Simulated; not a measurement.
## Two runs on CaS

System: CaS (2 atoms in the cell).
Method of run 1: DFT, PBE, plane waves, PAW, no spin polarisation.

The structure derives from an entry of the Crystallography Open Database. The geometry comes from this level: r2SCAN (a point of a series of strains). Text and figures count atoms from 1; the logs count them from 0 in places.

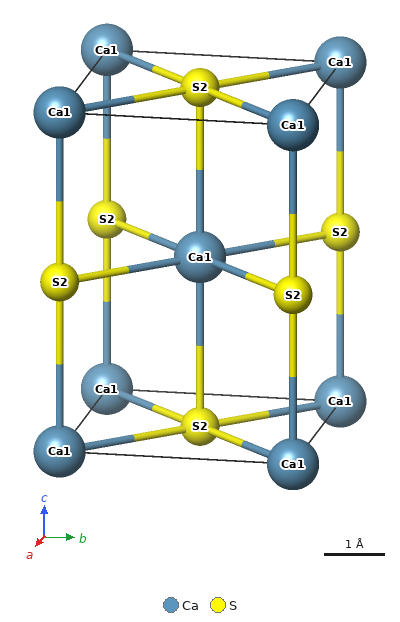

The structure as given in the input (ball-and-stick view of the cell 2 times as large as that of the calculation, set on its symmetry axes, seen slightly off an axis; atoms are numbered from 1 in the order of the input). Near neighbours in the crystal (not all of them lie inside the picture): Ca has 6 S at 2.85 to 2.97 Å; S has 6 Ca at 2.85 to 2.97 Å.

Input file, run 1:
```yaml
crystal:
  lattice:
    - [0.0, 2.847935744, 2.847935744]
    - [2.9749536782, 0.0, 2.847935744]
    - [2.9749536782, 2.847935744, 0.0]
  atoms:
    - { symbol: Ca, position: [0.0, 0.0, 0.0] }
    - { symbol: S, position: [0.5, 0.5, 0.5] }
kpoints:
  mp_grid: { grid: [8, 8, 8] }
  band_path:
    path:
      - [0.0, 0.0, 0.0]
      - [0.5, 0.0, 0.5]
      - [0.625, 0.25, 0.625]
      - [0.375, 0.375, 0.75]
      - [0.5, 0.5, 0.5]
      - [0.5, 0.25, 0.75]
    npoints: 1
hamiltonian:
  xc: pbe
scf:
  occupations: { method: fermi_dirac, width: 0.02 }
  n_extra_bands: 4
output:
  forces: true
  stress: true
  eigenvalues: true
```

Launched with:
```bash
dft run input.yaml --threads 4 --pin off --max-ram 3686MiB --backend cpu --events-out ev --progress --plain --runs-dir out
```

Hardware: 4 threads of Arm Neoverse N1, 16 GiB of memory available, shared host.

Output, shortened to warnings, some set-up lines, iterations and results (run 1):
```
Basis set: ecut = 420 eV, 925 PW (Γ), exchange–correlation on 54×60×60 points (8 copies of the dense FFT grid, shifted against one another)
Symmetry: 16 space group operations
k-points: 59 of 512
Initial density: superposition of atomic densities (neutral atoms: chi_scale 0, normalization atom), corrected by the library's trained network
[...]
SCF iter   1: F=—  HF=-2723.237205 eV  |F-HF|=—  |Δ(HF+E_count)|=         —  Δρ=4.28e-4  dr2=7.42e-5  ethr=1.77e-3  ⟨swp⟩=7.2  Hψ=5122  notcnv=0
SCF iter   2: F=—  HF=-2723.237154 eV  |F-HF|=—  |Δ(HF+E_count)|=   5.12e-5  Δρ=3.50e-4  dr2=1.04e-4  ethr=4.64e-7  ⟨swp⟩=3.1  Hψ=1874  notcnv=0
SCF iter   3: F=—  HF=-2723.237139 eV  |F-HF|=—  |Δ(HF+E_count)|=   1.48e-5  Δρ=8.91e-5  dr2=1.68e-6  ethr=4.64e-7  ⟨swp⟩=2.1  Hψ=953  notcnv=0
SCF iter   4: F=—  HF=-2723.237148 eV  |F-HF|=—  |Δ(HF+E_count)|=   8.90e-6  Δρ=4.59e-5  dr2=5.90e-7  ethr=1.05e-8  ⟨swp⟩=2.6  Hψ=1113  notcnv=0
SCF iter   5: F=-2723.237151 eV  HF=-2723.237151 eV  |F-HF|=3.56e-8  |Δ(HF+E_count)|=   2.63e-6  Δρ=1.19e-5  dr2=9.02e-8  ethr=3.69e-9  ⟨swp⟩=2.5  Hψ=1149  notcnv=0
SCF iter   6: F=-2723.237151 eV  HF=-2723.237151 eV  |F-HF|=5.34e-9  |Δ(HF+E_count)|=   1.28e-8  Δρ=3.80e-6  dr2=9.30e-9  ethr=5.63e-10  ⟨swp⟩=2.7  Hψ=2380  notcnv=0
SCF 1 converged in 6 iterations: F = -2723.237151 eV  dr2 = 9.30e-9
NSCF: frozen V_eff on 6 k-points
SCF converged after 6 iterations
Free energy (F): -2723.237151 eV
Harris-Foulkes:  -2723.237151 eV  (|F-HF|=5.34e-9)
Internal energy: -2723.237151 eV  (E = F + TS)
E sigma→0 (E₀):  -2723.237151 eV
Fermi energy:    6.752075 eV
--- Per-component energies (eV) ---
  E_band       = -142.244249
  E_kinetic    = 385.365998
  E_local      = -844.071897  (includes V_loc(G=0)·N_el)
  E_nonlocal   = 91.552110
  E_hartree    = 277.278213
  E_xc         = -235.598564
  E_vxc        = -260.247371  (∫ρ·V_xc dr)
  E_paw        = -1458.603918  (= ΣΔE_a)
  E_vpaw       = -69.400121  (= ΣTr[D̂ρ^β])
  E_aug_tail   = -0.000004  (compensation charges beyond the density's cutoff)
  E_ewald      = -939.159089
  E_smearing   = -0.000000  (= −TS)
  E_closure    = -0.000000  (closes the sum)
  Σ components = -2723.237151   (vs F -2723.237151, Δ=0.00e0)
--- Forces (eV/Å), atoms counted from 1 ---
  atom   1  Ca     0.00000000     0.00000000     0.00000000
  atom   2  S      0.00000000    -0.00000000    -0.00000000
  max |Σ_I F_I| component: 3.94e-30 eV/Å
--- Stress (GPa, compression-positive) ---
       -3.843442       0.000000       0.000000
        0.000000      -0.531224       0.000000
        0.000000       0.000000      -0.531224
  P = ⅓ Tr σ = -1.6353 GPa (-16.353 kbar)
```

The input of run 2 differs as follows (lines with − go, lines with + come):
```diff
-  xc: pbe
+  xc: r2scan
-  occupations: { method: fermi_dirac, width: 0.02 }
+  occupations: { method: fixed }
```

How does run 2 compare with run 1?

The total energies belong to different methods, so their difference says nothing on which is more stable or more accurate. The gap on the mesh goes from 2.45 to 2.88 eV. The pressure goes from −1.64 to −2.21 GPa. The functional changes from PBE to r2SCAN. The number of SCF iterations is the same. The default cutoff goes from 420 to 500 eV with the change. The plane waves at Γ go from 925 to 1251.

Output, shortened to warnings, some set-up lines, iterations and results (run 2):
```
Basis set: ecut = 500 eV, 1251 PW (Γ), exchange–correlation on 120×128×128 points (64 copies of the dense FFT grid, shifted against one another)
Symmetry: 16 space group operations
k-points: 59 of 512
Initial density: superposition of atomic densities (neutral atoms: chi_scale 0, normalization atom), corrected by the library's trained network
[...]
SCF iter   1: F=—  HF=-2732.338089 eV  |F-HF|=—  |Δ(HF+E_count)|=         —  Δρ=5.22e-3  dr2=1.13e-2  dr2_τ=7.06e-3  ethr=1.77e-3  ⟨swp⟩=4.4  Hψ=3986  notcnv=0  defer=65
SCF iter   2: F=—  HF=-2732.378632 eV  |F-HF|=—  |Δ(HF+E_count)|=   4.05e-2  Δρ=2.12e-3  dr2=1.12e-3  dr2_τ=1.27e-4  ethr=7.05e-5  ⟨swp⟩=3.0  Hψ=1836  notcnv=0  defer=103
SCF iter   3: F=—  HF=-2732.378794 eV  |F-HF|=—  |Δ(HF+E_count)|=   1.62e-4  Δρ=6.98e-4  dr2=1.37e-4  dr2_τ=1.88e-5  ethr=7.02e-6  ⟨swp⟩=3.0  Hψ=1235  notcnv=0  defer=117
SCF iter   4: F=—  HF=-2732.378832 eV  |F-HF|=—  |Δ(HF+E_count)|=   3.85e-5  Δρ=1.24e-4  dr2=6.13e-6  dr2_τ=1.60e-6  ethr=8.56e-7  ⟨swp⟩=2.3  Hψ=1040  notcnv=0  defer=117
SCF iter   5: F=—  HF=-2732.378831 eV  |F-HF|=—  |Δ(HF+E_count)|=   1.28e-6  Δρ=2.12e-5  dr2=7.02e-8  dr2_τ=2.00e-8  ethr=3.83e-8  ⟨swp⟩=2.0  Hψ=928  notcnv=0  defer=16
SCF iter   6: F=-2732.378831 eV  HF=-2732.378831 eV  |F-HF|=3.41e-11  |Δ(HF+E_count)|=   8.14e-8  Δρ=2.90e-6  dr2=2.76e-9  dr2_τ=2.09e-10  ethr=4.39e-10  ⟨swp⟩=5.6  Hψ=4590  …
SCF 1 converged in 6 iterations: F = -2732.378831 eV  dr2 = 2.76e-9
NSCF: frozen V_eff on 6 k-points
SCF converged after 6 iterations
Free energy (F): -2732.378831 eV
Harris-Foulkes:  -2732.378831 eV  (|F-HF|=3.41e-11)
Internal energy: -2732.378831 eV  (E = F + TS)
E sigma→0 (E₀):  -2732.378831 eV
Fermi energy:    5.288489 eV
--- Per-component energies (eV) ---
  E_band       = -153.971679
  E_kinetic    = 384.914595
  E_local      = -841.824386  (includes V_loc(G=0)·N_el)
  E_nonlocal   = 90.894976
  E_hartree    = 276.040570
  E_xc         = -229.702778
  E_vxc        = -289.902350  (∫ρ·V_xc dr)
  E_paw        = -1473.212284  (= ΣΔE_a)
  E_vpaw       = -66.236616  (= ΣTr[D̂ρ^β])
  E_aug_tail   = -0.000003  (compensation charges beyond the density's cutoff)
  E_vtau       = 16.100325  (kinetic-family band-sum trace: ∫τ·v_τ [+ j·A + Jᵃ·Aᵃ] dr)
  E_ewald      = -939.159089
  E_core_change = -0.330432  (= ΣΔE_core)
  E_smearing   = -0.000000  (= −TS)
  E_closure    = 0.000000  (closes the sum)
  Σ components = -2732.378831   (vs F -2732.378831, Δ=0.00e0)
--- Forces (eV/Å), atoms counted from 1 ---
  atom   1  Ca     0.00000000     0.00000000     0.00000000
  atom   2  S      0.00000000     0.00000000     0.00000000
  max |Σ_I F_I| component: 9.47e-30 eV/Å
--- Stress (GPa, compression-positive) ---
       -4.612710       0.000000       0.000000
        0.000000      -1.001528      -0.000000
        0.000000      -0.000000      -1.001528
  P = ⅓ Tr σ = -2.2053 GPa (-22.053 kbar)
```

The two runs side by side:

| quantity | run 1 | run 2 |
| --- | --- | --- |
| outcome | converged | converged |
| free energy per atom (eV) | −1361.6186 | −1366.1894 |
| gap on the mesh (eV) | 2.45 | 2.88 |
| pressure (GPa) | −1.64 | −2.21 |
| largest force (eV/Å) | 0.000 | 0.000 |
| SCF iterations | 6 | 6 |
| irreducible k-points | 59 | 59 |
| plane waves at Γ | 925 | 1251 |
| wall time (shared host) | 1.3 s | 3.2 s |
